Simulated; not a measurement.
Consider Si2Ni.

```cif
data_structure
_symmetry_space_group_name_H-M 'P 1'
_symmetry_Int_Tables_number 1
_cell_length_a 5.3697
_cell_length_b 5.3697
_cell_length_c 5.3697
_cell_angle_alpha 90.000
_cell_angle_beta 90.000
_cell_angle_gamma 90.000
_cell_volume 154.83
loop_
_atom_site_label
_atom_site_type_symbol
_atom_site_fract_x
_atom_site_fract_y
_atom_site_fract_z
_atom_site_occupancy
Ni1 Ni 0.00000 0.00000 0.00000 1
Ni2 Ni 0.50000 0.50000 0.00000 1
Ni3 Ni 0.50000 0.00000 0.50000 1
Ni4 Ni 0.00000 0.50000 0.50000 1
Si1 Si 0.75000 0.25000 0.25000 1
Si2 Si 0.25000 0.75000 0.25000 1
Si3 Si 0.25000 0.25000 0.75000 1
Si4 Si 0.75000 0.75000 0.75000 1
Si5 Si 0.25000 0.25000 0.25000 1
Si6 Si 0.75000 0.75000 0.25000 1
Si7 Si 0.75000 0.25000 0.75000 1
Si8 Si 0.25000 0.75000 0.75000 1
```

Space group Fm-3m; computed pressure about 7 GPa in this cell; the program warned that a starting moment wasn't kept; spin-polarised, but the moments vanished.

Computed with an electronic-structure code, Kohn-Sham DFT of a periodic cell, PBE, built-in PAW.

Question: What can the converged valence pseudo-density and electron localisation function tell about the bonding?

Answer: Si–Ni (2.33 Å): ρ at the midpoint is about 0.49 e/Å³; the ELF peaks at about 0.75 in the valence shell of Si, 0.9 Å from its nucleus, and is about 0.50 at the midpoint.

Question: Metal or insulator at this level of theory?

Answer: It has no gap at the Fermi level at this level of theory.

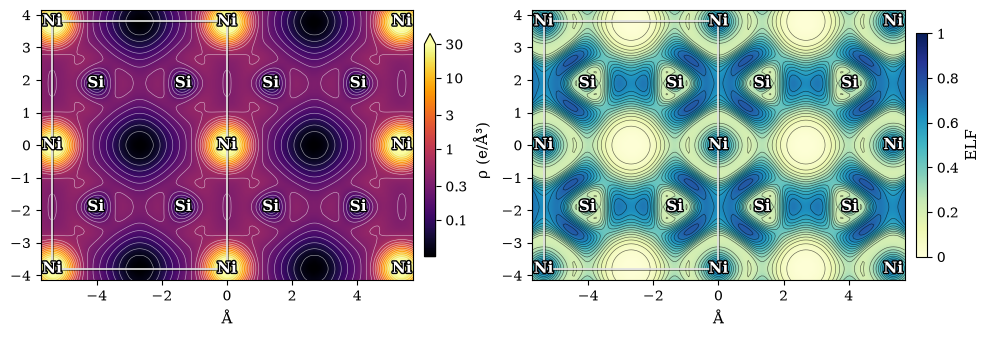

Computed valence pseudo-density and electron localisation function on the (011) plane of the conventional cell, in this order. 

The PBE single point behind this (3 atoms in its input) took 2.9 s on 2 threads of Arm Neoverse V1, with a peak memory of 0.33 GiB. Launch command: `dft run input.yaml --threads 2 --pin off --max-ram 5632MiB --backend cpu --events-out ev --progress --plain --runs-dir out`. The host was shared with other jobs. The program was a development build.
